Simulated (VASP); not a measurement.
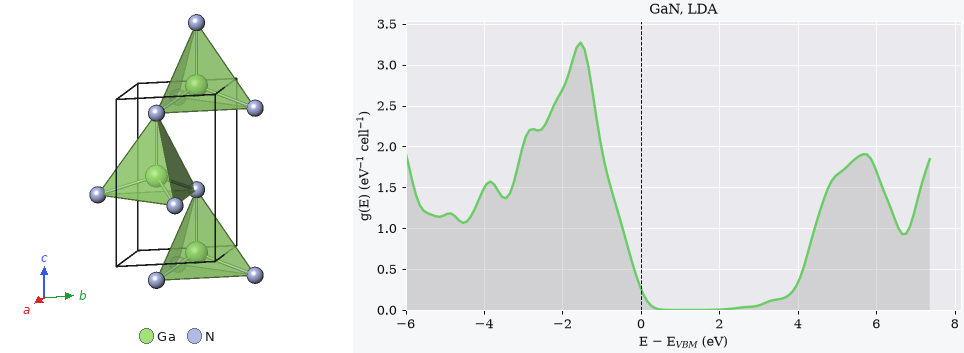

Density of states, beside the structure. Energies are counted from the top of the valence band. The DOS curve is built from the levels of the k mesh with Gaussians 0.55 eV wide, which also blur the band edges; ripples of that width can come from the mesh.

System: wurtzite GaN, space group P6_3mc (No. 186), 4 atoms in the cell.

```cif
data_structure
_symmetry_space_group_name_H-M 'P 1'
_symmetry_Int_Tables_number 1
_cell_length_a 3.1568
_cell_length_b 3.1568
_cell_length_c 5.1479
_cell_angle_alpha 90.000
_cell_angle_beta 90.000
_cell_angle_gamma 120.000
_cell_volume 44.43
loop_
_atom_site_label
_atom_site_type_symbol
_atom_site_fract_x
_atom_site_fract_y
_atom_site_fract_z
_atom_site_occupancy
Ga1 Ga 0.33333 0.66667 0.99933 1
Ga2 Ga 0.66667 0.33333 0.49933 1
N1 N 0.33333 0.66667 0.37567 1
N2 N 0.66667 0.33333 0.87567 1
```

VASP 6.6.1; LDA, VASP PAW LDA potentials, release 64 (Ga_d, N), no spin polarisation, no spin-orbit coupling, 12×12×5 k mesh, 520 eV cutoff.

> Is there a gap at the Fermi level, and how wide?

There is a gap; over the k points computed it is 2.11 eV (direct to within 0.02 eV).

> Where is the tallest peak of the filled states in the window?

Within the window shown, the tallest peak of the filled states lies 1.5 eV under the valence-band top, at about 3.3 states per eV and cell.

LDA, GGA and most meta-GGA functionals understate gaps. The cell was derived from a database entry in an earlier step, so it needn't be the measured one.

Cost: the LDA band structure behind this (4 atoms in its input) needed 40 s (wall time) on one MPI rank of Intel Xeon 6975P-C (Granite Rapids). The command was `mpirun -np 1 vasp_std > vasp.out`. The host was shared, so the time is rough.
